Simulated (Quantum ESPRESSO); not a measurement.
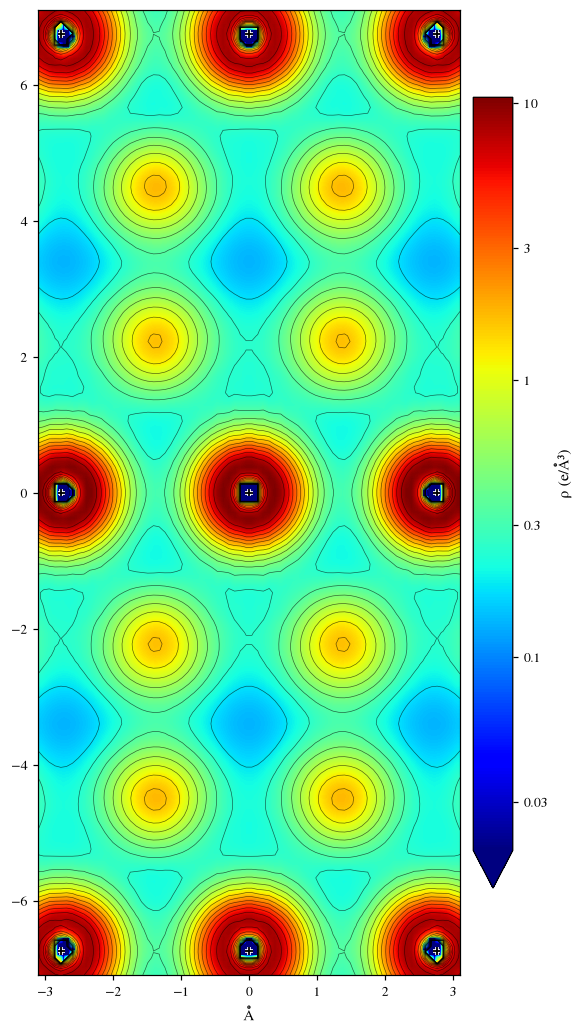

The valence electron density on a plane through atoms (crosses mark nuclei in the plane).

Computed with Kohn-Sham DFT of a periodic cell, PBEsol, GBRV 1.5 PBEsol in Quantum ESPRESSO 7.5.

Candidates:
A. PdRh, a = 2.76 Å, b = 2.76 Å, c = 13.49 Å, α = 90.00°, β = 90.00°, γ = 120.00°. Space group R-3m; a cell that goes back to a database of computed crystals (as listed there, or changed since), not necessarily the ambient phase; computed pressure about −11 GPa in this cell.
B. Ge, a = 4.00 Å, b = 4.00 Å, c = 6.60 Å, α = 90.00°, β = 90.00°, γ = 120.00°. Space group P6₃/mmc; a cell that goes back to a database of computed crystals (as listed there, or changed since), not necessarily the ambient phase.
C. CsPbBr$_{3}$, a = 5.87 Å, b = 5.87 Å, c = 5.87 Å, α = 90.00°, β = 90.00°, γ = 90.00°. Space group Pm-3m.

### Which system is this?

Candidate A: PdRh on the (010) plane of the conventional cell, which holds Pd and Rh. Pd–Pd (2.76 Å): the density is about 0.3 e/Å³ at the midpoint. Rh–Rh (2.76 Å): the density is about 0.34 e/Å³ at the midpoint.

Cost: 3 timed runs behind this (PBEsol single point; inputs of 2 to 5 atoms) took 34 to 81 s of wall time each, on 2 MPI ranks of various Arm Neoverse and Intel Xeon processors. The hosts were shared with other jobs, which can slow a run.
